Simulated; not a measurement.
Geometry relaxation of Ge (part 3 of 3)

The same run, continued: Ge (slab, 16 atoms in the cell); DFT PBEsol, scalar-relativistic, plane waves, PAW, no spin polarisation; cutoff 420 eV, 9×5×1 k-mesh, Gaussian smearing of 0.1 eV. The structure derives from a Materials Project entry. It belongs to a series of runs on one base structure; here: (1 0 1) slab, atoms relaxed.

Geometry of the input (Å; fractional positions):
```
3.9970  0.0000  0.0000
-1.9985  7.4494  0.0000
0.0000  0.0000  25.8530
Ge 0.0473  0.0946  0.2901
Ge 0.3153  0.6306  0.3099
Ge 0.9006  0.8012  0.3345
Ge 0.1686  0.3372  0.3542
Ge 0.6553  0.3105  0.4087
Ge 0.9233  0.8465  0.4284
Ge 0.5086  0.0171  0.4530
Ge 0.7766  0.5531  0.4728
Ge 0.2632  0.5264  0.5272
Ge 0.5312  0.0624  0.5470
Ge 0.1165  0.2331  0.5716
Ge 0.3845  0.7690  0.5913
Ge 0.8712  0.7424  0.6458
Ge 0.1392  0.2783  0.6655
Ge 0.7245  0.4490  0.6901
Ge 0.9925  0.9849  0.7099
```

**Output, continued**
```
  k-point 22: bands = ["-23.4033", "-23.4033", "-23.3437", "-23.3437", "-23.3388", "-23.3388", "-23.3028", "-23.3027", "-23.2828", "-23.2828", "-23.1900", "-23.1834", "-23.1814", "-23.1655", "-23.1628", "-23.1594", "-23.1424", "-23.1240", "-23.1139", "-23.1030", "-23.0843", "-23.0824", "-23.0643", "-23.0609", "-23.0518", "-23.0502", "-23.0487", "-23.0379", "-23.0221", "-23.0191", "-23.0053", "-23.0036", "-22.9934", "-22.9909", "-22.9814", "-22.9780", "-22.9695", "-22.9666", "-22.9614", "-22.9549", "-22.9525", "-22.9418", "-22.9404", "-22.9361", "-22.9343", "-22.9325", "-22.9305", "-22.9233", "-22.9204", "-22.9183", "-22.9156", "-22.9080", "-22.8970", "-22.8943", "-22.8929", "-22.8837", "-22.8786", "-22.8776", "-22.8741", "-22.8695", "-22.8684", "-22.8518", "-22.8379", "-22.8331", "-22.8252", "-22.8234", "-22.8125", "-22.8119", "-22.8077", "-22.8059", "-22.7992", "-22.7988", "-22.7905", "-22.7902", "-22.7713", "-22.7712", "-22.7617", "-22.7597", "-22.7186", "-22.7185", "-9.3912", "-8.9854", "-8.4876", "-8.1951", "-8.0517", "-7.8085", "-7.5386", "-6.8889", "-6.8467", "-6.6369", "-6.3594", "-6.1081", "-5.8190", "-5.2692", "-4.5613", "-4.0615", "-2.5889", "-2.4116", "-2.0480", "-1.9240", "-1.6463", "-1.4665", "-0.9051", "-0.8714", "-0.6662", "-0.5143", "-0.3791", "-0.2067", "-0.1327", "0.0946", "0.3549", "0.8751", "0.9836", "1.5784", "1.8498", "2.7105", "2.8908", "3.1269", "3.3156", "3.4921", "3.6875", "4.3917", "4.4428", "4.7639", "5.0153", "5.1603", "5.3736", "5.5299", "5.6454", "5.8165", "5.9422", "6.1291", "6.6625", "6.6875", "6.8193"]
--- Relaxed structure (7 steps of the walk, 6 accepted, 0 SCFs on fresh bases) ---
  F+E_penalty+E_count = -68051.26516584 eV   max|allowed force component| = 1.952e-2 eV/Å
  atoms:
    - { symbol: Ge, position: [0.05734655858196229, 0.11794213551060394, 0.27617310759937447] }
    - { symbol: Ge, position: [0.32077903288002263, 0.6493273602513596, 0.3345364700406162] }
    - { symbol: Ge, position: [0.9154612723226737, 0.8386487778386423, 0.3306306151517843] }
    - { symbol: Ge, position: [0.16175447448500183, 0.3252746435003081, 0.35240815760964034] }
    - { symbol: Ge, position: [0.6530145336045432, 0.30749714643907666, 0.40802427914370476] }
    - { symbol: Ge, position: [0.9217971156152029, 0.8417302877952011, 0.4284123230974181] }
    - { symbol: Ge, position: [0.508828932692013, 0.01670710696009778, 0.453093875987488] }
    - { symbol: Ge, position: [0.774153387708703, 0.5481829752735647, 0.47264308725006454] }
    - { symbol: Ge, position: [0.2656278439039712, 0.5313796232877346, 0.5273568473363567] }
    - { symbol: Ge, position: [0.5309525623538016, 0.06285541202446432, 0.5469063076834958] }
    - { symbol: Ge, position: [0.11798454372353255, 0.23783249391696737, 0.5715876784327011] }
    - { symbol: Ge, position: [0.38676664136611144, 0.7720650975237241, 0.5919757551214498] }
    - { symbol: Ge, position: [0.8780267036023803, 0.7542876542884782, 0.6475918562585233] }
    - { symbol: Ge, position: [0.12431959448846548, 0.24091341905576796, 0.6693693477919519] }
    - { symbol: Ge, position: [0.719001823370061, 0.43023486216119705, 0.6654633903194775] }
    - { symbol: Ge, position: [0.9824345561515533, 0.9616201578728121, 0.7238269011759528] }
```

**Trajectory as extended XYZ (Å, eV, eV/Å), 7 frames, from step=1 to step=7**
```
16
Lattice="3.9970 0.0000 0.0000 -1.9985 7.4494 0.0000 0.0000 0.0000 25.8530" Properties=species:S:1:pos:R:3:forces:R:3 step=1 energy=-68050.62626
Ge    0.0000    0.7048    7.5000   -0.0018  -0.1279  -0.4234
Ge    0.0000    4.6976    8.0108    0.0024  -0.1232   0.3211
Ge    1.9985    5.9687    8.6469   -0.0021   0.3149  -0.2001
Ge    0.0000    2.5120    9.1577    0.0005   0.0937   0.0651
Ge    1.9985    2.3132   10.5651    0.0005   0.0292   0.0726
Ge    1.9985    6.3060   11.0759    0.0028  -0.3569   0.2131
Ge    1.9985    0.1277   11.7120   -0.0026   0.1164  -0.1220
Ge    1.9985    4.1205   12.2228   -0.0003   0.1453   0.0126
Ge    0.0000    3.9217   13.6302    0.0003  -0.1453  -0.0126
Ge    1.9985    0.4650   14.1410    0.0026  -0.1164   0.1220
Ge    0.0000    1.7361   14.7771   -0.0028   0.3569  -0.2131
Ge    0.0000    5.7289   15.2879   -0.0005  -0.0292  -0.0726
Ge    1.9985    5.5301   16.6953   -0.0005  -0.0937  -0.0651
Ge    0.0000    2.0734   17.2061    0.0021  -0.3149   0.2001
Ge    1.9985    3.3445   17.8422   -0.0024   0.1232  -0.3211
Ge    1.9985    7.3373   18.3530    0.0018   0.1279   0.4234
16
Lattice="3.9970 0.0000 0.0000 -1.9985 7.4494 0.0000 0.0000 0.0000 25.8530" Properties=species:S:1:pos:R:3:forces:R:3 step=2 energy=-68050.91076
Ge   -0.0012    0.7877    7.3275    0.0000   0.0393  -0.1485
Ge    0.0000    4.7696    8.1352   -0.0012  -0.0411   0.4613
Ge    1.9982    6.1248    8.6255    0.0014   0.1097  -0.2588
Ge    0.0000    2.5116    9.1323    0.0002  -0.0379  -0.0609
Ge    1.9985    2.3312   10.5570   -0.0009   0.0612  -0.0083
Ge    1.9986    6.2908   11.0939   -0.0021  -0.1217   0.0214
Ge    1.9984    0.1442   11.7021    0.0017   0.0409  -0.0355
Ge    1.9985    4.1259   12.2296    0.0000  -0.0654  -0.0246
Ge    0.0000    3.9163   13.6234    0.0000   0.0654   0.0246
Ge    1.9986    0.4485   14.1509   -0.0017  -0.0409   0.0355
Ge   -0.0002    1.7513   14.7591    0.0021   0.1217  -0.0214
Ge   -0.0001    5.7109   15.2960    0.0009  -0.0612   0.0083
Ge    1.9985    5.5305   16.7207   -0.0002   0.0379   0.0609
Ge    0.0002    1.9173   17.2275   -0.0014  -0.1097   0.2588
Ge    1.9985    3.2725   17.7178    0.0012   0.0411  -0.4613
Ge    1.9997    7.2545   18.5255    0.0000  -0.0393   0.1485
16
Lattice="3.9970 0.0000 0.0000 -1.9985 7.4494 0.0000 0.0000 0.0000 25.8530" Properties=species:S:1:pos:R:3:forces:R:3 step=3 energy=-68051.12509
Ge   -0.0010    0.8270    7.2139    0.0018   0.1321  -0.0482
Ge    0.0000    4.7757    8.3252    0.0000   0.1367   0.3555
Ge    1.9983    6.2044    8.5791   -0.0003  -0.1834  -0.1368
Ge   -0.0003    2.4501    9.1293    0.0006  -0.0432  -0.1427
Ge    1.9982    2.3252   10.5582    0.0001  -0.0325   0.0043
Ge    1.9984    6.2652   11.0749   -0.0023   0.0918  -0.0180
Ge    1.9983    0.1325   11.6973    0.0010   0.0115   0.0524
Ge    1.9985    4.1147   12.2286   -0.0007  -0.1330  -0.0093
Ge    0.0000    3.9274   13.6245    0.0007   0.1330   0.0093
Ge    1.9987    0.4602   14.1557   -0.0010  -0.0115  -0.0524
Ge    0.0001    1.7769   14.7781    0.0023  -0.0918   0.0180
Ge    0.0003    5.7169   15.2948   -0.0001   0.0325  -0.0043
Ge    1.9988    5.5920   16.7237   -0.0006   0.0432   0.1427
Ge    0.0001    1.8377   17.2739    0.0003   0.1834   0.1367
Ge    1.9985    3.2664   17.5279    0.0000  -0.1367  -0.3555
Ge    1.9995    7.2151   18.6391   -0.0018  -0.1321   0.0482
16
Lattice="3.9970 0.0000 0.0000 -1.9985 7.4494 0.0000 0.0000 0.0000 25.8530" Properties=species:S:1:pos:R:3:forces:R:3 step=4 energy=-68051.23718
Ge    0.0009    0.8514    7.1485   -0.0001   0.0782  -0.0159
Ge    0.0000    4.8020    8.5184   -0.0013   0.1307   0.1398
Ge    1.9983    6.2436    8.5572   -0.0004  -0.2216  -0.0394
Ge    0.0003    2.4118    9.1108    0.0012   0.0375  -0.0884
Ge    1.9987    2.3072   10.5453    0.0001  -0.0693   0.0293
Ge    1.9978    6.2585   11.0716    0.0014   0.1195  -0.0139
Ge    1.9978    0.1264   11.7013    0.0005  -0.0113   0.0948
Ge    1.9984    4.0913   12.2204    0.0013  -0.0509   0.0304
Ge    0.0000    3.9508   13.6326   -0.0013   0.0509  -0.0304
Ge    1.9992    0.4663   14.1518   -0.0005   0.0113  -0.0948
Ge    0.0007    1.7837   14.7815   -0.0014  -0.1195   0.0139
Ge   -0.0003    5.7349   15.3077   -0.0001   0.0693  -0.0293
Ge    1.9982    5.6303   16.7422   -0.0012  -0.0375   0.0884
Ge    0.0002    1.7985   17.2958    0.0004   0.2216   0.0394
Ge    1.9985    3.2401   17.3346    0.0013  -0.1307  -0.1398
Ge    1.9976    7.1907   18.7045    0.0001  -0.0782   0.0159
16
Lattice="3.9970 0.0000 0.0000 -1.9985 7.4494 0.0000 0.0000 0.0000 25.8530" Properties=species:S:1:pos:R:3:forces:R:3 step=5 energy=-68051.21765 accepted=F
Ge   -0.0073    0.7924    7.1312    0.0104   0.0461  -0.0106
Ge    0.0063    4.8219    8.7173   -0.0296  -0.1870  -0.0847
Ge    2.0032    6.2025    8.5831   -0.0009   0.1326   0.0209
Ge    0.0154    2.3813    9.0655   -0.0097   0.0999   0.1246
Ge    2.0145    2.3117   10.5256    0.0080  -0.0371  -0.0014
Ge    2.1070    6.2986   11.1103   -0.0073  -0.0649  -0.0501
Ge    2.1066    0.1610   11.7158   -0.1474  -0.0837   0.0157
Ge    1.9990    4.0891   12.2257    0.0749   0.0920  -0.1287
Ge   -0.0005    3.9530   13.6273   -0.0749  -0.0920   0.1287
Ge    1.8904    0.4317   14.1372    0.1474   0.0837  -0.0158
Ge   -0.1085    1.7436   14.7427    0.0073   0.0649   0.0501
Ge   -0.0160    5.7304   15.3274   -0.0080   0.0372   0.0014
Ge    1.9831    5.6608   16.7875    0.0097  -0.0999  -0.1246
Ge   -0.0047    1.8396   17.2699    0.0009  -0.1326  -0.0208
Ge    1.9922    3.2203   17.1357    0.0296   0.1870   0.0847
Ge    2.0057    7.2498   18.7219   -0.0104  -0.0461   0.0105
16
Lattice="3.9970 0.0000 0.0000 -1.9985 7.4494 0.0000 0.0000 0.0000 25.8530" Properties=species:S:1:pos:R:3:forces:R:3 step=6 energy=-68051.26333
Ge   -0.0033    0.8685    7.1397   -0.0008   0.0346  -0.0083
Ge   -0.0109    4.8266    8.6114   -0.0053  -0.0077   0.0392
Ge    1.9872    6.2420    8.5418    0.0056  -0.0378  -0.0094
Ge   -0.0022    2.4167    9.1099   -0.0021   0.0140   0.0094
Ge    1.9964    2.2891   10.5537    0.0036   0.0079  -0.0159
Ge    2.0040    6.2689   11.0644   -0.0043  -0.0036   0.0183
Ge    2.0023    0.1162   11.7132    0.0032   0.0373  -0.0026
Ge    1.9991    4.0909   12.2187   -0.0105  -0.0446   0.0008
Ge   -0.0006    3.9512   13.6343    0.0105   0.0446  -0.0008
Ge    1.9947    0.4765   14.1398   -0.0032  -0.0373   0.0026
Ge   -0.0055    1.7732   14.7886    0.0043   0.0036  -0.0183
Ge    0.0020    5.7530   15.2993   -0.0036  -0.0079   0.0159
Ge    2.0007    5.6254   16.7431    0.0021  -0.0140  -0.0094
Ge    0.0113    1.8001   17.3112   -0.0056   0.0378   0.0094
Ge    2.0094    3.2155   17.2417    0.0053   0.0077  -0.0393
Ge    2.0018    7.1736   18.7133    0.0008  -0.0346   0.0083
16
Lattice="3.9970 0.0000 0.0000 -1.9985 7.4494 0.0000 0.0000 0.0000 25.8530" Properties=species:S:1:pos:R:3:forces:R:3 step=7 energy=-68051.26517
Ge   -0.0065    0.8786    7.1399   -0.0004  -0.0039   0.0038
Ge   -0.0155    4.8371    8.6488   -0.0013   0.0036  -0.0050
Ge    1.9830    6.2474    8.5478    0.0030  -0.0002  -0.0109
Ge   -0.0035    2.4231    9.1108   -0.0009   0.0029   0.0024
Ge    1.9955    2.2907   10.5487    0.0007  -0.0016   0.0093
Ge    2.0022    6.2704   11.0757   -0.0016   0.0046  -0.0114
Ge    2.0004    0.1245   11.7138    0.0045  -0.0195   0.0026
Ge    1.9987    4.0836   12.2192   -0.0062   0.0126   0.0011
Ge   -0.0002    3.9585   13.6338    0.0062  -0.0126  -0.0011
Ge    1.9966    0.4682   14.1392   -0.0045   0.0195  -0.0026
Ge   -0.0037    1.7717   14.7773    0.0016  -0.0046   0.0114
Ge    0.0029    5.7514   15.3044   -0.0007   0.0016  -0.0093
Ge    2.0020    5.6190   16.7422    0.0009  -0.0029  -0.0024
Ge    0.0154    1.7947   17.3052   -0.0030   0.0002   0.0109
Ge    2.0140    3.2050   17.2042    0.0013  -0.0036   0.0050
Ge    2.0050    7.1635   18.7131    0.0004   0.0039  -0.0038
```

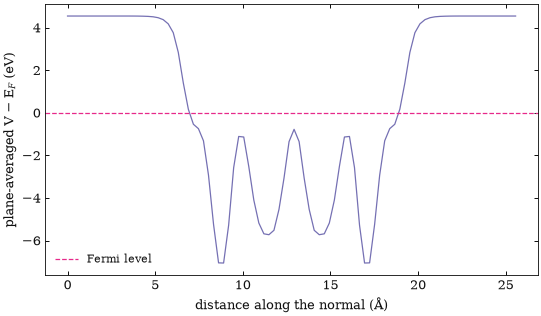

*Plane average of the electrostatic potential energy of an electron across the cell, from the Fermi level.*

The vacuum level lies 4.55 eV above the Fermi level.

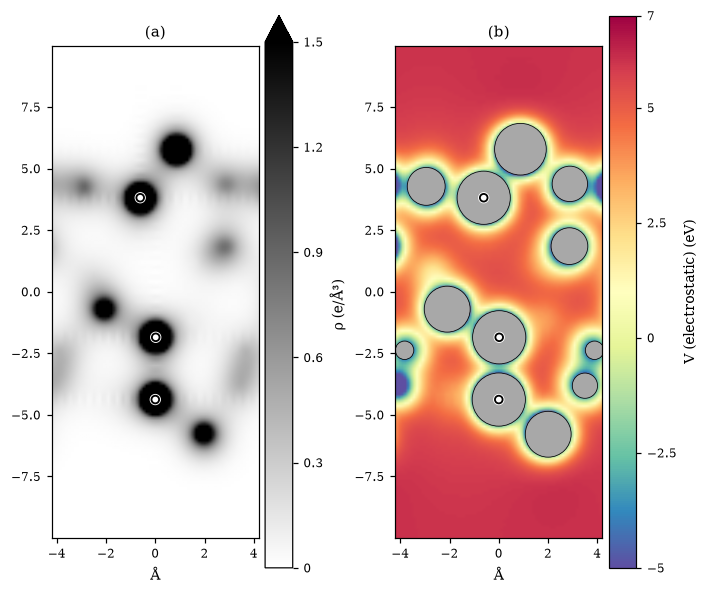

*(a) valence charge density (pseudo); (b) electrostatic potential (local pseudopotential plus Hartree) felt by an electron on the (100) plane of the calculation cell, a cut from vacuum to vacuum. Circles mark the nuclei in the plane (Ge). Grey discs, where drawn, cover atomic cores.*

Ge–Ge (2.53 Å): the density is about 0.42 e/Å³ at the midpoint. The density dies away to nearly zero in the vacuum. The plotted fields are those of the smooth pseudo-waves, so they aren't physical inside the PAW spheres.

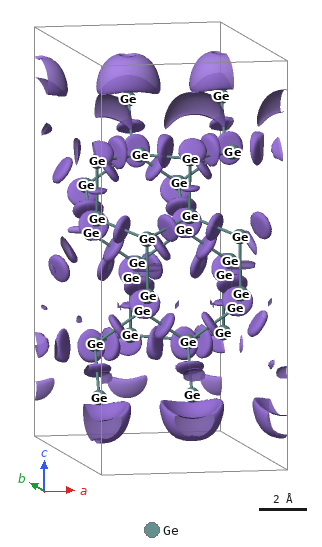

*Isosurface of the ELF at 0.65 (purple), seen slightly off an axis. Only the valence region is drawn (cores and ρ < 0.01 e/Å³ removed). Sticks mark near contacts.*

Ge–Ge (2.50 Å): the ELF peaks at about 0.70 between the atoms.

The PBEsol relaxation behind this (16 atoms in its input) took 18 min of wall time on 2 threads of Intel Xeon Platinum 8259CL (Skylake/Cascade Lake), with a peak memory of 2.5 GiB. The command was `dft run input.yaml --threads 2 --pin off --max-ram 5120MiB --backend cpu --events-out ev --progress --plain --runs-dir out`. The host was shared, and the program was a development build.
